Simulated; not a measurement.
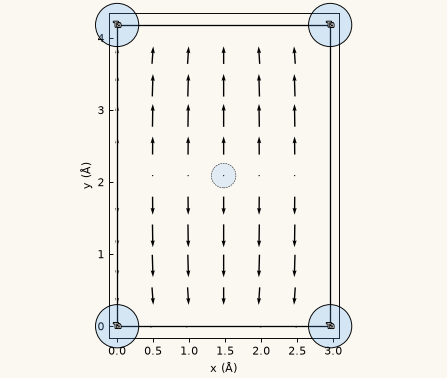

Cu on a Ta(110) slab cut from the Fm-3m phase, its upper half relaxed before the scan (16 atoms of substrate and one adsorbate in a 2 × 2 cell). Cu is moved over the surface cell at a fixed height above a rigid substrate; the origin of the map has the adsorbate above Ta13; the height is held at 3.40 Å. Places are given modulo a cell vector. The map is drawn in real space over the plane of the surface. Grid: 6 × 10 points; 24 points were computed and 36 follow by symmetry. Places are given in fractions of the 1 × 1 surface cell. The runs have no spin polarisation, so an open-shell adsorbate far from the surface lies too high. At a fixed height the lowest place need not be the adsorption site. Computed with an electronic-structure code, DFT PBE+D3(BJ), scalar-relativistic, plane waves, PAW. Settings: cutoff 420 eV, k-mesh 5×4×1, gaussian smearing 0.1 eV, no spin polarisation.

Drawn: arrows along the force (downhill), their lengths compressed, labelled circles for the atoms of the top layer and small ones for the second layer, the outline of one cell of the plane.

The arrows alone are given. Where is the energy lowest?

The arrows converge at a bridge site between two Ta atoms, (3/6, 0/10) of the cell vectors (read from the interpolated surface).

The energy map of the same scan:

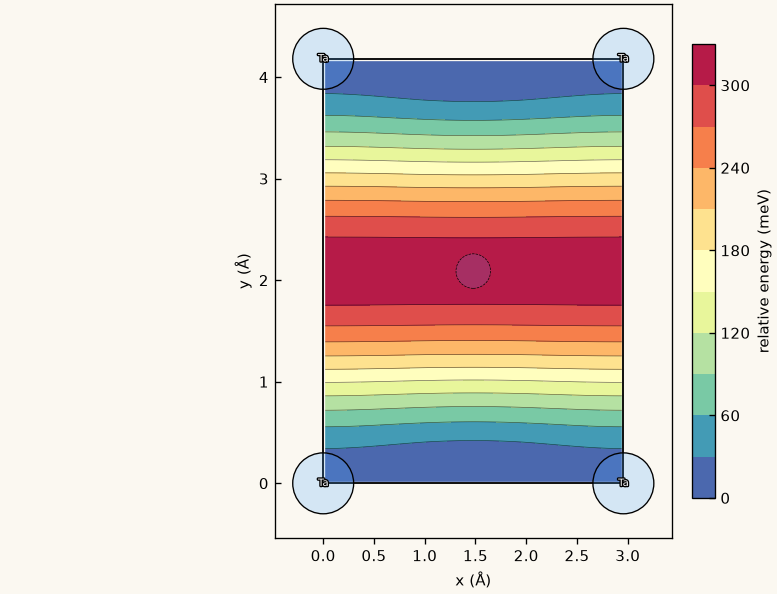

Energies are in meV, from the lowest grid point; between grid points the surface is interpolated.

PAW datasets: the set soft_1.

Run time: the run behind this (17 atoms in its input) needed 37 min of wall time on 4 threads of Intel Xeon 6975P-C (Granite Rapids). Launch command: `dft run input.yaml --threads 4 --pin off --max-ram 12288MiB --backend cpu --events-out ev --progress --plain --runs-dir out`. The host was shared with other jobs. The program was a development build.
